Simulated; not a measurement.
ScAl: several calculations on one system

## 1. Relaxation

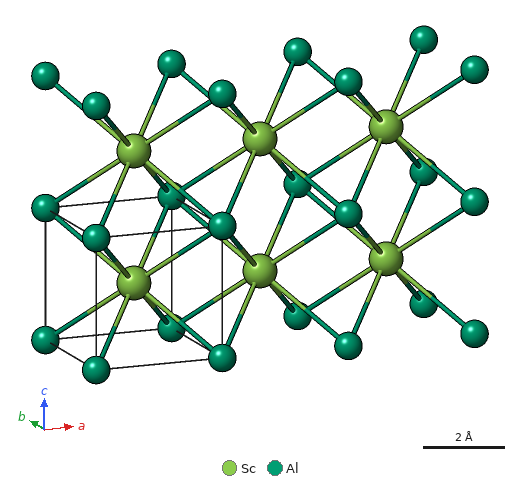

A crystal of ScAl (set up in Pm-3m), before the relaxation. Style: ball-and-stick. Shown: the cell of the calculation, repeated 3 × 1 × 2 with one cell outlined, slightly off an axis.

These are results of DFT PBEsol, scalar-relativistic, plane waves, PAW, not measurements.

Input file:
```yaml
crystal:
  lattice:
    - [3.37034897, 0.0, 0.0]
    - [0.0, 3.37034897, 0.0]
    - [0.0, 0.0, 3.37034897]
  atoms:
    - { symbol: Sc, position: [0.5, 0.5, 0.5] }
    - { symbol: Al, position: [0.0, 0.0, 0.0] }
basis:
  ecutwfc: 420
kpoints:
  mp_grid: { grid: [12, 12, 12] }
hamiltonian:
  xc: pbesol
scf:
  occupations: { method: gaussian, width: 0.1 }
output:
  forces: true
  stress: true
  eigenvalues: true
  write_density: true
  write_potential: true
  elf: true
  volumetric_format: npy
relax:
  adjacent_minimum: "off"
  f_tol: 0.005
  max_steps: 80
  cell: { stress_tol: 0.05 }
```

Launched with:
```bash
dft run input.yaml --threads 1 --pin off --max-ram 2560MiB --backend cpu --events-out ev --progress --plain --runs-dir out
```

Where does the relaxation end?

The energy falls by 5.1 meV per cell of the calculation in 3 accepted moves (4 points after the start). All forces vanish by symmetry, so only the cell relaxes. Pressure: −1.80 GPa at the start and −0.01 GPa at the end. The SCF was repeated once at an unchanged geometry on a basis and grid sized afresh for the cell, which shifted the energy by 0.2 meV per cell of the calculation at most. No atom moves by more than 0.005 Å relative to the cell. The drawn cell changes as follows: a = b = c 3.370 → 3.344 Å (−0.8 %); the volume changes by −2.3 %. Among the contacts that change: Sc1–Sc1 3.370 → 3.344 Å, Sc1–Al2 2.919 → 2.896 Å. The space group stays Pm-3m (No. 221).

## 2. Relaxation

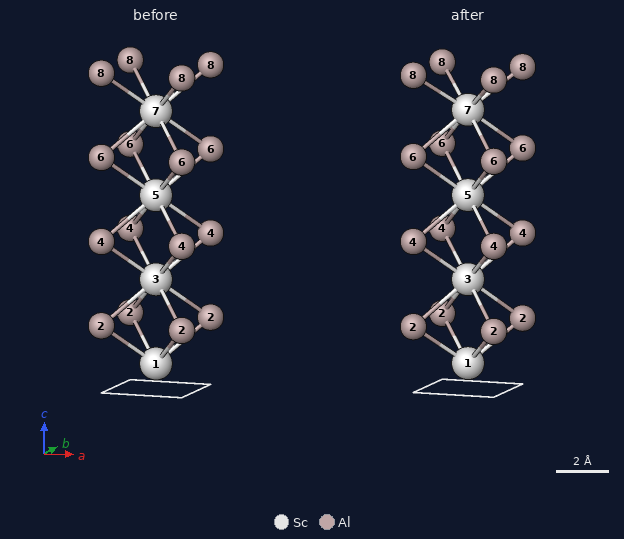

The structure of a slab of composition ScAl (cut from the Pm-3m phase) before (left) and after (right) a relaxation, at one scale.

The picture is a ball-and-stick view of the cell of the calculation, outlined in the plane, without the vacuum, seen slightly off an axis.

Case: (1 0 0) slab, atoms relaxed. The slab is the (1 0 0) face of ScAl.

All numbers below come from DFT PBEsol, scalar-relativistic, plane waves, PAW. Set-up: plane-wave cutoff 420 eV; k-point mesh 10 × 10 × 1; occupations gaussian; smearing width 0.1 eV; no spin polarisation; dipole correction; atoms relaxed in a fixed cell; force threshold 0.02 eV/Å; at most 60 steps.

### What changed between the two?

After 3 geometry steps the energy has fallen by 38.1 meV per cell of the calculation. Largest force component: 0.5 eV/Å at the start, 0.0038 eV/Å at the end. The largest move relative to the layer's centre is that of Al8, 0.081 Å along the normal (−c). Largest moves by element: Al 0.081 Å, Sc 0.055 Å. The lattice vectors keep their values. Near-neighbour distances that change, for instance: Sc7–Al8 2.896 → 2.820 Å, Sc5–Sc7 3.344 → 3.392 Å, Sc1–Al2 2.896 → 2.865 Å, Al2–Sc3 2.896 → 2.922 Å. Bond angles that change, for instance: Sc7–Al8–Sc7 109.5° → 114.0°, Sc7–Al8–Sc7 70.5° → 72.7°. Cost: 53 s on 1 thread of Intel(R) Xeon(R) 6975P-C (Granite Rapids), with other jobs on the host, peak memory 0.57 GiB.

## 3. A change

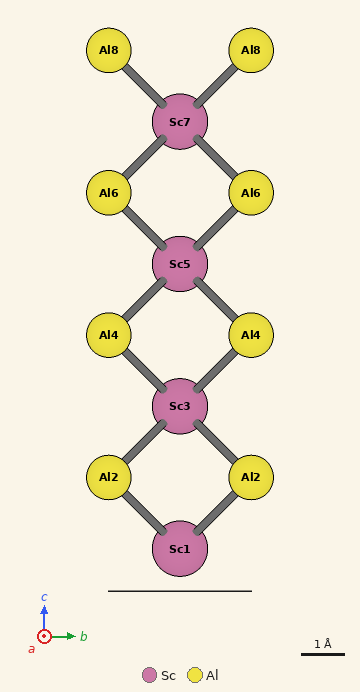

Reference structure: a (1 0 0) slab of ScAl as cut from the relaxed bulk. A ball-and-stick model of the 2 × 1 repeat of the cell, outlined in the plane, without the vacuum, seen along the a axis.

Computed with an electronic-structure code, DFT PBEsol, scalar-relativistic, plane waves, PAW. Set-up: plane-wave cutoff 420 eV; occupations gaussian; smearing width 0.1 eV; no spin polarisation. The k-mesh is chosen for each cell (10×10×10, 10×10×1).

Change: The atoms of the slab are relaxed at the bulk's in-plane cell.

Q: Predict the response.

A: The surface energy (mean of the two faces) falls from 1.69 to 1.66 J/m². The top spacing, between the Al and Sc planes, goes from 1.67 to 1.54 Å (−8.1 %), the bottom one (Sc to Al) from 1.67 to 1.62 Å (−3.3 %). The lattice vectors keep their values. The atom that moves furthest relative to the layer's centre is Al8 (0.081 Å along the normal (−c)). Largest moves by element: Al 0.081 Å, Sc 0.055 Å. Some distances before and after: Al–Sc 2.896 → 2.820 to 2.922 Å.

Drawn alike, the variant:

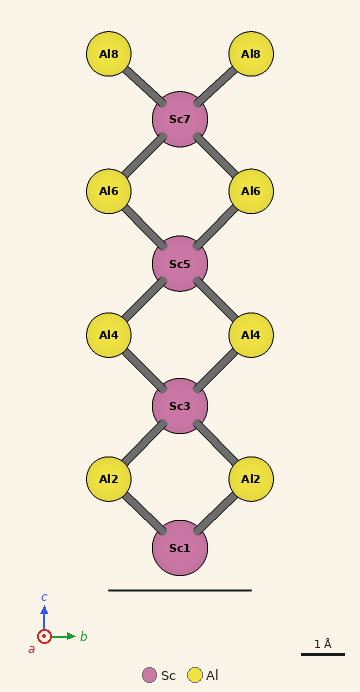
